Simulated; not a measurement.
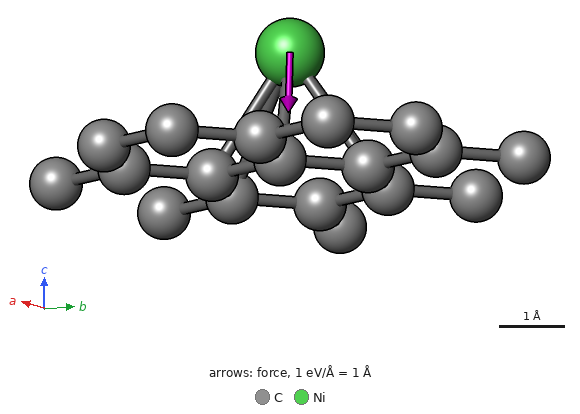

Starting geometry of a slab of composition NiC₂₄ (cut from the R-3m phase) with the computed forces as purple arrows. The picture is a ball-and-stick view of the atoms within 4.2 Å of the atom that moves most (axes of the 2 × 2 repeat of the cell, outlined in the plane, without the vacuum), seen from a free direction.

Case: Ni over the place (0/4, 2/4) of the surface cell, its height relaxed. The slab is the (0 0 1) face of C with Ni on it. 24 atoms are held fixed.

The calculation used DFT PBE+D3(BJ), scalar-relativistic, plane waves, PAW. (plane-wave cutoff 420 eV; k-point mesh 6 × 6 × 1; occupations gaussian; smearing width 0.05 eV; collinear spin; dipole correction; atoms relaxed in a fixed cell; force threshold 0.02 eV/Å; at most 25 steps)

Is this structure relaxed? If not, where do the atoms go?

It isn't relaxed: the largest force vector, on the Ni atom, is 1.01 eV/Å. The atoms end up moving mostly along the starting forces (cosine between the two patterns 0.99). The energy falls by 65.9 meV per cell of the calculation in 3 accepted moves (4 points after the start). Largest force component left free by the constraints: 1 eV/Å at the start, 0.0086 eV/Å at the end. 1 step only repeated the SCF at the same geometry. The Ni atom moves most: 0.11 Å along the normal (−c). C stays in place. The cell doesn't change. Some distances before and after: C–Ni 2.012 → 1.905 Å, C–Ni 2.248 → 2.153 Å, C–Ni 2.662 → 2.582 Å. Bond angles that change, for instance: C–Ni–C 66.5° → 69.8°. The program noted that the starting moments weren't kept. The run took 4.2 min on 4 threads of Arm Neoverse V2 (shared host), peak memory 1.8 GiB.

Limits of the set-up: the periodic images lie only 4.9 Å apart, so the values are limited by the cell's size.
